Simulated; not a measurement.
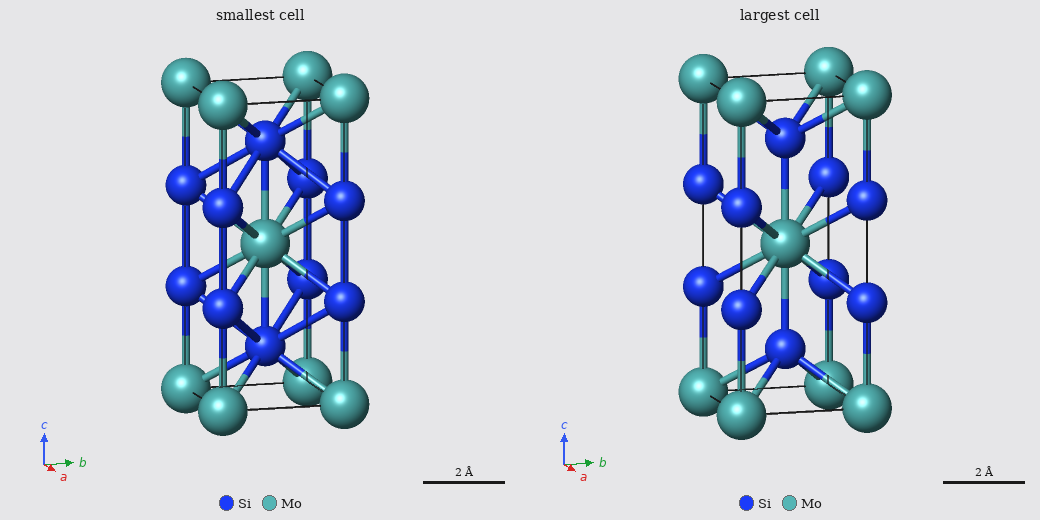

Si₂Mo, space group I4/mmm (No. 139), relaxed (cell and atoms, zero pressure) with six functionals; the smallest and the largest of the relaxed conventional cells are drawn to one scale (sticks follow a distance rule). The start was a structure as deposited in the Crystallography Open Database.

Alike in all runs: unnamed code; potentials built-in PAW; cutoff 420 eV; k mesh 12 × 12 × 12 on the run's cell of 3 atoms; occupations fermi-dirac, width 0.05 eV; no spin polarisation; no spin-orbit coupling. All runs are metallic.

| level | volume (Å³/atom) | a (Å) | c (Å) |
| --- | --- | --- | --- |
| LDA | 13.06 | 3.174 | 7.778 |
| PBEsol | ? | ? | ? |
| BLYP | 14.25 | 3.277 | 7.961 |
| RPBE | 13.75 | 3.231 | 7.905 |
| revPBE | 13.71 | 3.227 | 7.897 |
| PBE | 13.58 | 3.217 | 7.873 |

Question: What does PBEsol give?

Answer: Volume 13.27 Å³/atom; a 3.190 Å; c 7.822 Å. That is between LDA and PBE in volume.

Question: Order the levels by the relaxed volume, smallest first.

Answer: LDA (13.06 Å³/atom), PBEsol (13.27 Å³/atom), PBE (13.58 Å³/atom), revPBE (13.71 Å³/atom), RPBE (13.75 Å³/atom), BLYP (14.25 Å³/atom). Rows within a few tenths of a per cent can't be told apart.

Caveat: the plane-wave basis is chosen anew once the cell has moved, so the energies of steps on either side of that aren't comparable.

Wall-clock times with 3 atoms in the input: LDA cell relaxation, 13 s; PBE cell relaxation, 13 s; PBEsol cell relaxation, 14 s; revPBE cell relaxation, 16 s; RPBE cell relaxation, 16 s; BLYP cell relaxation, 24 s. They ran on 2 threads of Arm Neoverse V1. The times give a sense of scale, and aren't a controlled comparison. The hosts were shared with other jobs. The program was a development build.
